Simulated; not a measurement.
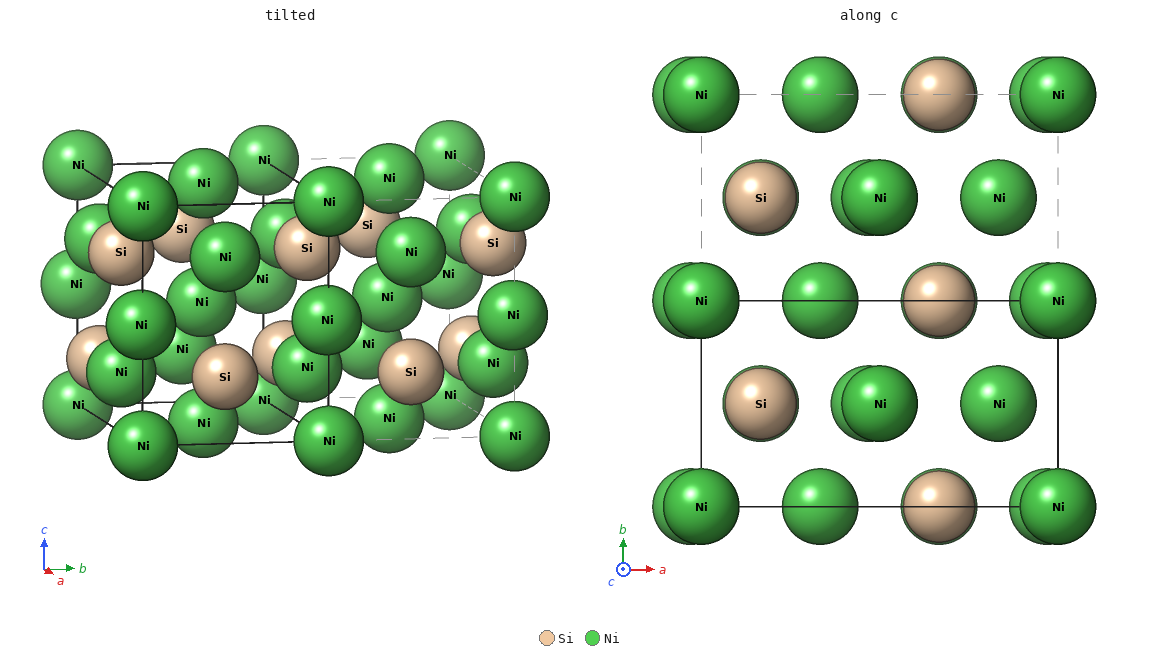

An orthographic spheres-only view of the structure, slightly off an axis and along the c axis. One conventional unit cell is drawn solid; the view covers 1×2×1 cells. Cell: a = 6.702 Å, b = 3.870 Å, c = 4.927 Å, α = 90.00°, β = 90.00°, γ = 90.00°.

The stoichiometry is SiNi2. It belongs to space group Cm (No. 8) and has a base-centred monoclinic lattice. There are 12 atoms in the cell: 4 Si, 8 Ni.

The structure was taken from a structure as deposited in the Crystallography Open Database. The cell was then strained or its atoms displaced on purpose. It was run through an electronic-structure code as a DFT input.

At this level of theory the cell isn't at rest (force components up to 1.3 eV/Å), so its distances can differ from those at equilibrium, the more so the softer the solid.

The r2SCAN single point behind this (6 atoms in its input) took 3.6 min (wall time) on one thread of Intel Xeon Platinum 8488C (Sapphire Rapids), with a peak memory of 1.3 GiB. The host was shared, and the program was a development build.
